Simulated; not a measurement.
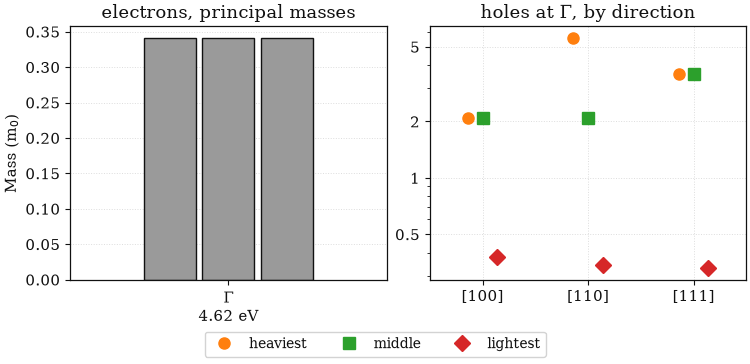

Effective masses at the band extrema of rocksalt MgO, space group Fm-3m, 2 atoms in the primitive cell, in a cell relaxed beforehand (cubic a = 4.214 Å), in units of the free-electron mass, from finite differences of the levels. Left, the three principal masses of each conduction valley, with its energy above the valence top; right, the masses of the bands that meet at the valence top.

PBEsol, all-electron LAPW, no spin polarisation, no spin-orbit coupling, 10×10×10 k mesh, fixed occupations.

### What are the masses of the lowest valley?

It lies at Γ, 4.62 eV above the valence top, and is isotropic with m* = 0.341.

### How do the hole masses depend on direction?

Along [100] 2.08, 2.08 and 0.381; along [110] 5.59, 2.08 and 0.342; along [111] 3.57, 3.57 and 0.33.

LDA, GGA and most meta-GGA functionals understate gaps. Without spin-orbit coupling the bands that meet at the top aren't the heavy and light holes of experiment. An understated gap makes light masses too light.

Time and hardware: a run of the calculation behind this (2 atoms in its input) needed 4.8 s of wall time on one thread of Arm Neoverse V1, with a peak memory of 0.25 GiB. The host was shared with other jobs. The program was a development build.
